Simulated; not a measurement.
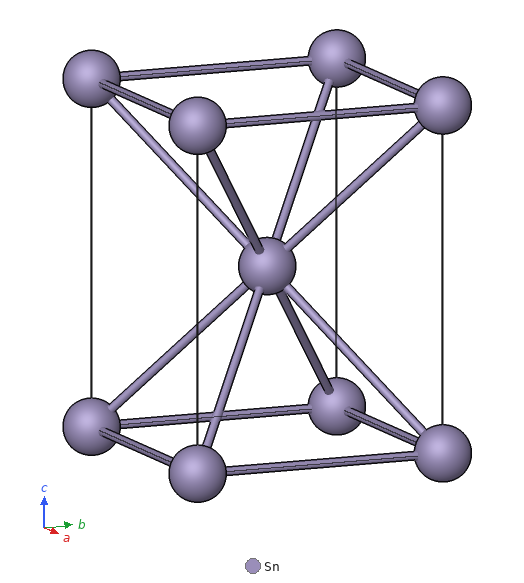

Ball-and-stick drawing of the structure, looking slightly off an axis. The frame is the conventional unit cell; atoms at its boundary are shown with their periodic copies.

Sn, space group I4/mmm (No. 139), a = 3.481 Å, b = 3.481 Å, c = 4.619 Å, α = 90.00°, β = 90.00°, γ = 90.00°. The starting point was a structure as deposited in the Crystallography Open Database. Earlier steps of the study may have refined or changed the cell and positions. The program was used for an electronic-structure calculation on it.

This one geometry was computed with an electronic-structure code (DFT, plane waves, PAW) at four levels of theory: r2SCAN, PBE with spin-orbit coupling, PBEsol and PBE.

Which level gives the highest pressure at this volume, and what does that say about its equilibrium volume?

Answer. Highest: PBE with spin-orbit coupling (0.0 GPa) and PBE (0.0 GPa), which points to the largest equilibrium volume. Lowest, with the smallest volume: PBEsol (-2.7 GPa). Levels within 0.5 GPa of each other can't be told apart.

How does the band gap change with the level of theory?

Answer. All levels give a metal.

Collect the results in a table.

Answer.
| level | cutoff (eV) | k-mesh of the run's cell | gap (eV) | pressure (GPa) |
| --- | --- | --- | --- | --- |
| r2SCAN | 500 | 18×18×18 | metal | -1.2 |
| PBE with spin-orbit coupling | 420 | 18×18×18 | metal | 0.0 |
| PBEsol | 420 | 18×18×18 | metal | -2.7 |
| PBE | 420 | 18×18×18 | metal | 0.0 |

Gaps are taken on the k-mesh, the band path or extra points of each run.

Wall time of the runs: PBE single point, 24 s; PBEsol single point, 26 s; r2SCAN single point, 52 s; PBE single point with spin-orbit coupling, 62 s. They ran on one thread of Arm Neoverse V2. Launch command: `dft run input.yaml --threads 1 --pin off --max-ram 2560MiB --backend cpu --events-out ev --progress --plain --runs-dir out`. The times give a sense of scale, and aren't a controlled comparison. The hosts were shared with other jobs. The program was a development build.
